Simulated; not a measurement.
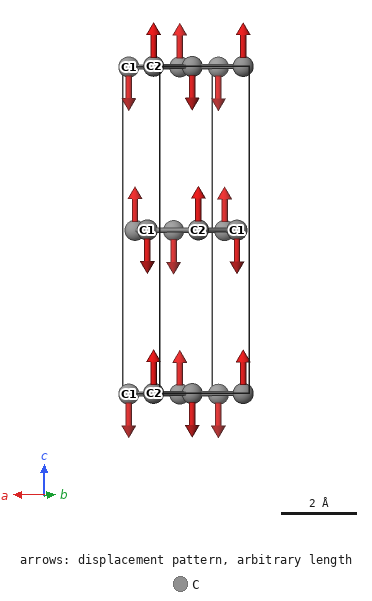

Normal modes of crystalline C, space group Fmmm (No. 69), at the zone centre. The optical levels lie at 872, 1570 (×2) cm⁻¹. One mode is drawn. Displacements are drawn as red arrows; their common scale and sign are arbitrary. Style: ball-and-stick. Shown: the conventional cell (4 times the calculation's cell), from a free direction. Lengths and directions refer to the drawn axes.

Level of theory: DFT PBE, scalar-relativistic, plane waves, PAW. (plane-wave cutoff 420 eV; k-point mesh 14 × 14 × 14; occupations fixed; no spin polarisation)

Frequencies are those without the non-analytic (LO–TO) term.

> Which of these frequencies is the drawn mode's?

The level at 872 cm⁻¹. This is the B₃g mode, the lowest optical level, Raman-active by symmetry. All motion is along c; atoms of one kind move against one another, with no net shift of their sublattice; the C–C bond lengths don't change to first order, so for these it is a bending, tilting or sliding motion.

Limits of the set-up: without a dispersion correction the spacing of layers or molecules that only dispersion holds together is unreliable.

Cost: the PBE phonon run behind this took 11 min of wall time on one thread of Arm Neoverse V1, with a peak memory of 2.8 GiB. Launch command: `dft run input.yaml --threads 1 --pin off --max-ram 3072MiB --backend cpu --events-out ev --progress --plain --runs-dir out`. The host was shared, and the program was a development build.
